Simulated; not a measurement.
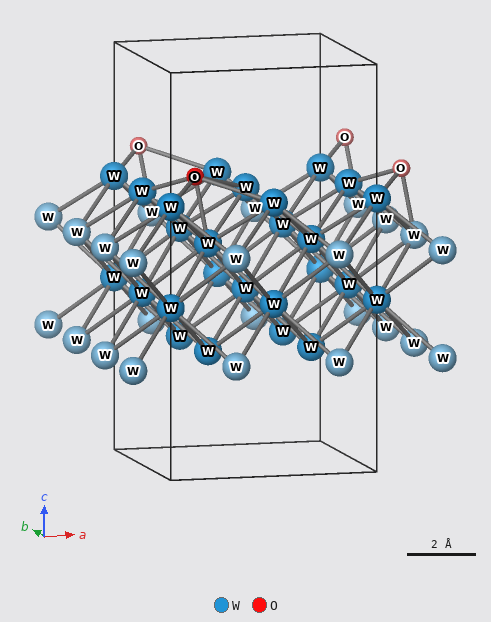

*The structure as given in the input (ball-and-stick view of the cell of the calculation, with the vacuum cut short, seen slightly off an axis; neighbours outside the cell are drawn fainter). An atom can appear more than once, as a periodic image.*

Near neighbours in the periodic cell (some may lie outside the picture): W has 4 W at 2.76 Å; W has 8 W at 2.65 to 2.80 Å; W has 1 O at 2.06 Å and 8 W at 2.65 to 2.80 Å; W has 1 O at 2.09 to 2.63 Å and 4 W at 2.65 Å; O has 5 W at 2.06 to 2.63 Å.

**W16O: geometry relaxation (part 1 of 3)**

W16O (slab, 17 atoms in the cell), computed with DFT PBE, scalar-relativistic, plane waves, PAW, PAW set soft_1, no spin polarisation.

The structure derives from an entry of the Crystallography Open Database. The input holds or restrains some coordinates. Forces given for the steps count only the free coordinates.

Input file:
```yaml
crystal:
  lattice:
    - [6.3673983408, 0.0, 0.0]
    - [0.0, 6.3673983408, 0.0]
    - [0.0, 0.0, 20.1425775155]
  atoms:
    - { symbol: W, position: [0.25, 0.25, 0.1985843171] }
    - { symbol: W, position: [0.25, 0.75, 0.1985843171] }
    - { symbol: W, position: [0.75, 0.25, 0.1985843171] }
    - { symbol: W, position: [0.75, 0.75, 0.1985843171] }
    - { symbol: W, position: [0.0, 0.0, 0.2776134078] }
    - { symbol: W, position: [0.0, 0.5, 0.2776134078] }
    - { symbol: W, position: [0.5, 0.0, 0.2776134078] }
    - { symbol: W, position: [0.5, 0.5, 0.2776134078] }
    - { symbol: W, position: [0.25, 0.25, 0.3599451785] }
    - { symbol: W, position: [0.25, 0.75, 0.3599451785] }
    - { symbol: W, position: [0.75, 0.25, 0.3599451785] }
    - { symbol: W, position: [0.75, 0.75, 0.3599451785] }
    - { symbol: W, position: [0.0, 0.0, 0.4290700884] }
    - { symbol: W, position: [0.0, 0.5, 0.4290700884] }
    - { symbol: W, position: [0.5, 0.0, 0.4290700884] }
    - { symbol: W, position: [0.5, 0.5, 0.4290700884] }
    - { symbol: O, position: [0.1875, 0.25, 0.4603911521] }
basis:
  ecutwfc: 420
kpoints:
  mp_grid: { grid: [4, 4, 1] }
hamiltonian:
  xc: pbe
  pseudopotentials: { kind: paw, paw: { folder: soft_1 } }
scf:
  occupations: { method: gaussian, width: 0.1 }
output:
  forces: true
  eigenvalues: true
  write_density: true
  write_potential: true
  elf: true
  volumetric_format: npy
relax:
  adjacent_minimum: "off"
  f_tol: 0.025
  max_steps: 16
  constraints:
    - { sites: [0, 1, 2, 3, 4, 5, 6, 7, 8, 9, 10, 11, 12, 13, 14, 15] }
    - { sites: [16], fix: xy }
efield:
  axis: 3
  dipole_correction: true
  ramp_width: 0.04
```

Hardware: 8 threads of Arm Neoverse N1, 98 GiB of memory available, shared host.

Launch command:
```bash
dft run input.yaml --threads 8 --pin off --max-ram 22528MiB --backend cpu --events-out ev --progress --plain --runs-dir out
```

Log:
```
Engine: dft, aarch64-unknown-linux-gnu
Pseudopotentials: kind: paw
Pseudopotential: W, paw, valence charge 14, recommended cutoff 420 eV (normal), [file]
Pseudopotential: O, paw, valence charge 6, recommended cutoff 420 eV (normal), [file]
Functional definition: PBE
  parameter kappa = 0.804
  parameter beta = 0.06672455060314922
  exchange = pbe_x(kappa = kappa, mu = beta*pi^2/3)
  correlation = pbe_c(beta = beta)
Crystal: 17 atoms, lattice volume = 816.656 Å³
Basis set: ecut = 420 eV, 15975 PW (Γ), exchange–correlation on 90×90×270 points (8 copies of the dense FFT grid, shifted against one another)
Bands: 138, of which v1, the nominal top of the filled ones, is band 115 counted from 1 (114 counted from 0)
Symmetry: 2 space group operations
Space group: Pm (ITA 6), of the structure as read, at distance tolerance 9.3e-5 Å
k-points: 9 of 16 (time reversal used)
Non-local potential: W, projectors of the file, l = 0: 3, l = 1: 2, l = 2: 2, l = 3: 1
Non-local potential: O, projectors of the file, l = 0: 2, l = 1: 2, l = 2: 1
PAW form: soft (Blöchl's): semilocal exchange-correlation on the pseudo side does not see the compensation charge
PAW one-centre angular grid: W, 590 points (default); XC on 64 Gauss nodes
PAW one-centre angular grid: O, 110 points (default); XC on 64 Gauss nodes
Initial density: superposition of atomic densities (neutral atoms: chi_scale 0, normalization atom)
Initial wavefunctions: pseudopotential atomic-orbital guess
Functional: x = pbe(κ = 0.804, μ = 0.2195149727645171), c = pbe(β = 0.06672455060314922)
SCF iter   1: F=—  HF=-166735.904528 eV  |F-HF|=—  |Δ(HF+E_count)|=         —  Δρ=4.99e-2  dr2=1.03e2  ethr=3.10e-3  p=-0.000 e·Å  D=-1.29e-8 V/Å  ΔV_dip=0.00 eV  dr2_dipole=3.02e0  V_vac-E_F(+/−)=6.69/6.69 eV  ⟨swp⟩=8.4  Hψ=5854  notcnv=0
efield: sawtooth ramp at fractional position 0.8095 (placed from the atoms, in the widest stretch of the axis that holds none; the zero of the levels goes with the place), width 0.0400; the density the first Hamiltonian is built on has a dipole p = -0.000 e·Å; the dipole correction subtracts the counter field D = -1.29e-8 V/Å, which shifts the + side's vacuum level by +0.00 eV against the − side's; the planar-averaged density in the ramp window peaks in size at 3.4e-7 e/Å³
preconditioner: auto → LDOS  [metal: Δε(μ)=0.038 eV  Ē_g=5.024 eV  σ=0.100 eV  W_gap=0.21  n_scr=146 (ndim 8)  ℏωp=13.0 eV  f_vac=0.567  D(μ)=9.67/eV (n_scr^D=48)  β→1.0]
SCF iter   2: F=—  HF=-166755.899720 eV  |F-HF|=—  |Δ(HF+E_count)|=    2.00e1  Δρ=7.98e-2  dr2=6.34e2  ethr=3.10e-3  p=0.822 e·Å  D=1.82e-1 V/Å  ΔV_dip=-3.67 eV  dr2_dipole=1.23e2  V_vac-E_F(+/−)=-0.67/2.99 eV  ⟨swp⟩=13.9  Hψ=6502  notcnv=0  defer=117  recentre
SCF iter   3: F=—  HF=-166725.219558 eV  |F-HF|=—  |Δ(HF+E_count)|=    3.07e1  Δρ=2.39e-2  dr2=2.91e1  ethr=3.10e-3  p=0.074 e·Å  D=1.65e-2 V/Å  ΔV_dip=-0.33 eV  dr2_dipole=1.06e0  V_vac-E_F(+/−)=5.46/5.79 eV  ⟨swp⟩=9.8  Hψ=4942  notcnv=0  defer=98
SCF iter   4: F=—  HF=-166722.291415 eV  |F-HF|=—  |Δ(HF+E_count)|=    2.93e0  Δρ=8.08e-3  dr2=2.12e0  ethr=3.10e-3  p=0.012 e·Å  D=2.63e-3 V/Å  ΔV_dip=-0.05 eV  dr2_dipole=2.38e-1  V_vac-E_F(+/−)=3.80/3.86 eV  ⟨swp⟩=4.9  Hψ=2121  notcnv=0  defer=123
SCF iter   5: F=—  HF=-166722.112044 eV  |F-HF|=—  |Δ(HF+E_count)|=   1.79e-1  Δρ=1.80e-3  dr2=8.08e-2  ethr=9.20e-4  p=0.053 e·Å  D=1.17e-2 V/Å  ΔV_dip=-0.24 eV  dr2_dipole=1.54e-2  V_vac-E_F(+/−)=3.89/4.12 eV  ⟨swp⟩=3.0  Hψ=1786  notcnv=0  defer=119
SCF iter   6: F=—  HF=-166722.115739 eV  |F-HF|=—  |Δ(HF+E_count)|=   3.70e-3  Δρ=8.77e-4  dr2=1.16e-2  ethr=3.51e-5  p=0.082 e·Å  D=1.81e-2 V/Å  ΔV_dip=-0.36 eV  dr2_dipole=5.00e-5  V_vac-E_F(+/−)=3.82/4.19 eV  ⟨swp⟩=2.3  Hψ=1835  notcnv=0  defer=119
SCF iter   7: F=—  HF=-166722.114414 eV  |F-HF|=—  |Δ(HF+E_count)|=   1.33e-3  Δρ=2.32e-4  dr2=2.26e-3  ethr=5.05e-6  p=0.089 e·Å  D=1.97e-2 V/Å  ΔV_dip=-0.40 eV  dr2_dipole=2.56e-4  V_vac-E_F(+/−)=3.78/4.17 eV  ⟨swp⟩=2.2  Hψ=1718  notcnv=0  defer=119
SCF iter   8: F=—  HF=-166722.114379 eV  |F-HF|=—  |Δ(HF+E_count)|=   3.46e-5  Δρ=1.06e-4  dr2=3.42e-4  ethr=9.83e-7  p=0.095 e·Å  D=2.10e-2 V/Å  ΔV_dip=-0.42 eV  dr2_dipole=1.99e-5  V_vac-E_F(+/−)=3.73/4.15 eV  ⟨swp⟩=2.8  Hψ=1774  notcnv=0  defer=119
SCF iter   9: F=—  HF=-166722.114352 eV  |F-HF|=—  |Δ(HF+E_count)|=   2.73e-5  Δρ=3.80e-5  dr2=7.01e-5  ethr=1.49e-7  p=0.096 e·Å  D=2.12e-2 V/Å  ΔV_dip=-0.43 eV  dr2_dipole=1.43e-6  V_vac-E_F(+/−)=3.73/4.16 eV  ⟨swp⟩=2.8  Hψ=2077  notcnv=0  defer=119
SCF iter  10: F=-166722.114370 eV  HF=-166722.114367 eV  |F-HF|=3.55e-6  |Δ(HF+E_count)|=   1.47e-5  Δρ=1.17e-5  dr2=4.00e-6  ethr=6.79e-9  p=0.095 e·Å  D=2.11e-2 V/Å  ΔV_dip=-0.42 eV  dr2_dipole=5.95e-7  V_vac-E_F(+/−)=3.73/4.16 eV  ⟨swp⟩=31.3  Hψ=15817  notcnv=0
SCF 1 converged in 10 iterations: F = -166722.114370 eV  dr2 = 4.00e-6
  greatest PAW one-centre occupation: 0.999 electrons in one spin orbital (limit 2), on the W atom at site 11 (counted from 0), in its partial waves of l = 0
relax step   1: F+E_penalty+E_count = -166722.11437025 eV  Δ(F+E_penalty+E_count) = +0.000e0 eV  max|allowed force component| = 1.783e0 eV/Å  Δτ_max = 0.0000 Å  (10 SCF iters, dr2 threshold 1.56e-5 eV, accepted)
Initial density: handed on by an earlier stage of this run
Initial wavefunctions: those handed on with the density
iter 1 solved again at ethr=1.36e-5 eV; its pass at ethr=3.10e-3 eV (dr2=3.13e-2 eV) is discarded
SCF iter   1: F=—  HF=-166722.226157 eV  |F-HF|=—  |Δ(HF+E_count)|=         —  Δρ=2.28e-3  dr2=3.04e-2  ethr=1.36e-5  p=0.095 e·Å  D=2.11e-2 V/Å  ΔV_dip=-0.42 eV  dr2_dipole=5.67e-4  V_vac-E_F(+/−)=3.74/4.16 eV  ⟨swp⟩=2.3  Hψ=3916  notcnv=0  defer=111
efield: sawtooth ramp at fractional position 0.8095 (handed on by an earlier solve), width 0.0400; the density the first Hamiltonian is built on has a dipole p = 0.095 e·Å; the dipole correction subtracts the counter field D = 2.11e-2 V/Å, which shifts the + side's vacuum level by -0.42 eV against the − side's; the planar-averaged density in the ramp window peaks in size at 1.9e-6 e/Å³
preconditioner: auto → LDOS  [metal: Δε(μ)=0.040 eV  Ē_g=4.597 eV  σ=0.100 eV  W_gap=0.22  n_scr=146 (ndim 8)  ℏωp=13.1 eV  f_vac=0.574  D(μ)=15.06/eV (n_scr^D=74)  β→1.0]
SCF iter   2: F=—  HF=-166722.220312 eV  |F-HF|=—  |Δ(HF+E_count)|=   5.84e-3  Δρ=1.57e-3  dr2=1.85e-2  ethr=1.32e-5  p=0.081 e·Å  D=1.80e-2 V/Å  ΔV_dip=-0.36 eV  dr2_dipole=5.37e-5  V_vac-E_F(+/−)=3.79/4.16 eV  ⟨swp⟩=3.0  Hψ=1787  notcnv=0  defer=111
SCF iter   3: F=—  HF=-166722.215842 eV  |F-HF|=—  |Δ(HF+E_count)|=   4.47e-3  Δρ=2.59e-4  dr2=6.48e-4  ethr=8.05e-6  p=0.086 e·Å  D=1.91e-2 V/Å  ΔV_dip=-0.38 eV  dr2_dipole=8.59e-7  V_vac-E_F(+/−)=3.77/4.16 eV  ⟨swp⟩=3.0  Hψ=1688  notcnv=0  defer=111
SCF iter   4: F=—  HF=-166722.215771 eV  |F-HF|=—  |Δ(HF+E_count)|=   7.10e-5  Δρ=5.92e-5  dr2=1.11e-4  ethr=2.82e-7  p=0.086 e·Å  D=1.90e-2 V/Å  ΔV_dip=-0.38 eV  dr2_dipole=1.67e-5  V_vac-E_F(+/−)=3.77/4.16 eV  ⟨swp⟩=3.0  Hψ=2048  notcnv=0  defer=111
SCF iter   5: F=-166722.215763 eV  HF=-166722.215766 eV  |F-HF|=2.71e-6  |Δ(HF+E_count)|=   5.06e-6  Δρ=2.43e-5  dr2=6.00e-6  ethr=4.35e-8  p=0.086 e·Å  D=1.90e-2 V/Å  ΔV_dip=-0.38 eV  dr2_dipole=3.22e-7  V_vac-E_F(+/−)=3.77/4.16 eV  ⟨swp⟩=21.2  Hψ=13024  notcnv=0
SCF 2 converged in 5 iterations: F = -166722.215763 eV  dr2 = 6.00e-6
relax step   2: F+E_penalty+E_count = -166722.21576337 eV  Δ(F+E_penalty+E_count) = -1.014e-1 eV  max|allowed force component| = 5.883e-1 eV/Å  Δτ_max = 0.0872 Å  (5 SCF iters, dr2 threshold 1.00e-4 eV, accepted)
SCF iter   1: F=—  HF=-166722.233919 eV  |F-HF|=—  |Δ(HF+E_count)|=         —  Δρ=1.29e-3  dr2=9.42e-3  ethr=4.19e-5  p=0.086 e·Å  D=1.90e-2 V/Å  ΔV_dip=-0.38 eV  dr2_dipole=2.70e-4  V_vac-E_F(+/−)=3.77/4.16 eV  ⟨swp⟩=3.1  Hψ=2127  notcnv=0  defer=73
efield: sawtooth ramp at fractional position 0.8095 (handed on by an earlier solve), width 0.0400; the density the first Hamiltonian is built on has a dipole p = 0.086 e·Å; the dipole correction subtracts the counter field D = 1.90e-2 V/Å, which shifts the + side's vacuum level by -0.38 eV against the − side's; the planar-averaged density in the ramp window peaks in size at 2.1e-6 e/Å³
preconditioner: auto → LDOS  [metal: Δε(μ)=0.043 eV  Ē_g=4.584 eV  σ=0.100 eV  W_gap=0.24  n_scr=146 (ndim 8)  ℏωp=13.1 eV  f_vac=0.574  D(μ)=15.05/eV (n_scr^D=74)  β→1.0]
SCF iter   2: F=—  HF=-166722.232009 eV  |F-HF|=—  |Δ(HF+E_count)|=   1.91e-3  Δρ=9.41e-4  dr2=6.47e-3  ethr=4.10e-6  p=0.077 e·Å  D=1.71e-2 V/Å  ΔV_dip=-0.34 eV  dr2_dipole=4.82e-5  V_vac-E_F(+/−)=3.81/4.15 eV  ⟨swp⟩=3.0  Hψ=2214  notcnv=0  defer=80
SCF iter   3: F=—  HF=-166722.230553 eV  |F-HF|=—  |Δ(HF+E_count)|=   1.46e-3  Δρ=1.52e-4  dr2=2.09e-4  ethr=2.81e-6  p=0.080 e·Å  D=1.78e-2 V/Å  ΔV_dip=-0.36 eV  dr2_dipole=1.71e-6  V_vac-E_F(+/−)=3.80/4.15 eV  ⟨swp⟩=3.0  Hψ=1606  notcnv=0  defer=80
SCF iter   4: F=—  HF=-166722.230532 eV  |F-HF|=—  |Δ(HF+E_count)|=   2.07e-5  Δρ=3.52e-5  dr2=4.23e-5  ethr=9.10e-8  p=0.080 e·Å  D=1.77e-2 V/Å  ΔV_dip=-0.36 eV  dr2_dipole=6.92e-6  V_vac-E_F(+/−)=3.80/4.15 eV  ⟨swp⟩=3.0  Hψ=2023  notcnv=0  defer=80
SCF iter   5: F=-166722.230529 eV  HF=-166722.230531 eV  |F-HF|=1.44e-6  |Δ(HF+E_count)|=   1.53e-6  Δρ=1.53e-5  dr2=2.73e-6  ethr=9.41e-9  p=0.080 e·Å  D=1.77e-2 V/Å  ΔV_dip=-0.36 eV  dr2_dipole=2.43e-7  V_vac-E_F(+/−)=3.80/4.15 eV  ⟨swp⟩=22.1  Hψ=13458  notcnv=0
SCF 3 converged in 5 iterations: F = -166722.230529 eV  dr2 = 2.73e-6
relax step   3: F+E_penalty+E_count = -166722.23052927 eV  Δ(F+E_penalty+E_count) = -1.477e-2 eV  max|allowed force component| = 2.413e-2 eV/Å  Δτ_max = 0.0491 Å  (5 SCF iters, dr2 threshold 2.16e-5 eV, accepted)
iter 1 solved again at ethr=1.21e-9 eV; its pass at ethr=3.10e-3 eV (dr2=2.78e-6 eV) is discarded
SCF iter   1: F=—  HF=-166722.230543 eV  |F-HF|=—  |Δ(HF+E_count)|=         —  Δρ=1.55e-5  dr2=2.77e-6  ethr=1.21e-9  p=0.080 e·Å  D=1.77e-2 V/Å  ΔV_dip=-0.36 eV  dr2_dipole=2.40e-7  V_vac-E_F(+/−)=3.80/4.15 eV  ⟨swp⟩=1.0  Hψ=2934  notcnv=0
efield: sawtooth ramp at fractional position 0.8095 (handed on by an earlier solve), width 0.0400; the density the first Hamiltonian is built on has a dipole p = 0.080 e·Å; the dipole correction subtracts the counter field D = 1.77e-2 V/Å, which shifts the + side's vacuum level by -0.36 eV against the − side's; the planar-averaged density in the ramp window peaks in size at 2.1e-6 e/Å³
preconditioner: auto → LDOS  [metal: Δε(μ)=0.042 eV  Ē_g=4.585 eV  σ=0.100 eV  W_gap=0.23  n_scr=146 (ndim 8)  ℏωp=13.1 eV  f_vac=0.574  D(μ)=15.07/eV (n_scr^D=74)  β→1.0]
SCF iter   2: F=—  HF=-166722.230531 eV  |F-HF|=—  |Δ(HF+E_count)|=   1.14e-5  Δρ=1.37e-5  dr2=1.44e-6  ethr=1.21e-9  p=0.080 e·Å  D=1.77e-2 V/Å  ΔV_dip=-0.36 eV  dr2_dipole=1.22e-8  V_vac-E_F(+/−)=3.80/4.15 eV  ⟨swp⟩=3.0  Hψ=2042  notcnv=0
SCF iter   3: F=—  HF=-166722.230531 eV  |F-HF|=—  |Δ(HF+E_count)|=   9.45e-8  Δρ=3.63e-6  dr2=1.72e-7  ethr=6.27e-10  p=0.080 e·Å  D=1.77e-2 V/Å  ΔV_dip=-0.36 eV  dr2_dipole=2.14e-8  V_vac-E_F(+/−)=3.80/4.15 eV  ⟨swp⟩=2.9  Hψ=1592  notcnv=0
SCF iter   4: F=-166722.230531 eV  HF=-166722.230531 eV  |F-HF|=1.75e-8  |Δ(HF+E_count)|=   1.31e-8  Δρ=1.19e-6  dr2=2.51e-8  ethr=4.35e-11  p=0.080 e·Å  D=1.77e-2 V/Å  ΔV_dip=-0.36 eV  dr2_dipole=3.17e-10  V_vac-E_F(+/−)=3.80/4.15 eV  ⟨swp⟩=11.3  Hψ=9251  notcnv=0
SCF 4 converged in 4 iterations: F = -166722.230531 eV  dr2 = 2.51e-8
relax step   4: F+E_penalty+E_count = -166722.23053107 eV  Δ(F+E_penalty+E_count) = -1.798e-6 eV  max|allowed force component| = 2.429e-2 eV/Å  Δτ_max = 0.0000 Å  (4 SCF iters, accepted)
```

Run time: the PBE relaxation behind this (17 atoms in its input) took 2.1 min on 8 threads of Arm Neoverse N1. The machine was shared with other jobs. The program was a development build.
